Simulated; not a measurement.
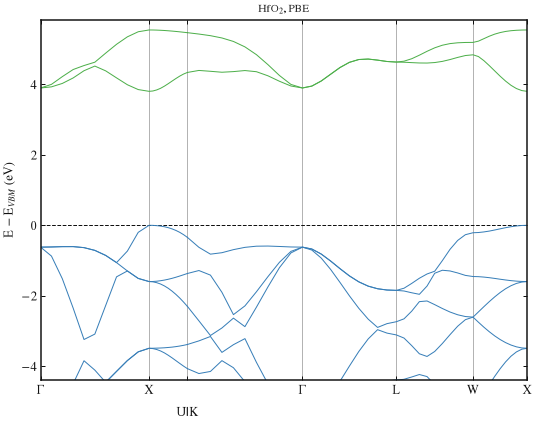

Band structure. Energies are counted from the top of the valence band.

Question: Which Bravais lattice do the labels of the path belong to?

Answer: A face-centred cubic lattice: the path Γ–X–U|K–Γ–L–W–X runs through the special points of its Brillouin zone.

Structure: fluorite-type HfO₂, space group Fm-3m, 3 atoms in the primitive cell, relaxed with r2SCAN; cubic a = 5.058 Å.

Level of theory: PBE, built-in PAW set, no spin polarisation, no spin-orbit coupling, 8×8×8 k mesh, 420 eV cutoff.

Question: What does the band structure say about the gap?

Answer: The bands leave a gap. The gap along this path is 3.80 eV and direct: both edges lie at X. At Γ the lowest conduction band lies only 0.09 eV higher.

Question: What are the direct gaps at W, Γ and L?

Answer: The direct gaps are 5.05 eV at W, 4.52 eV at Γ and 6.48 eV at L.

Question: How much do the top valence band and the lowest conduction band disperse along the path?

Answer: The top valence band spans 1.8 eV and the lowest conduction band 1.0 eV.

Spin-orbit coupling is left out, which matters for Hf. LDA, GGA and most meta-GGA functionals understate gaps. The cell is at 6 GPa in this functional. The usual form of HfO2 is monoclinic (baddeleyite).

The PBE band structure behind this (3 atoms in its input) took 2.4 s (wall time) on 2 threads of Arm Neoverse N1. Launch command: `dft run input.yaml --threads 2 --pin off --max-ram 2211MiB --backend cpu --events-out ev --progress --plain --runs-dir out`. The host was shared, and the program was a development build.
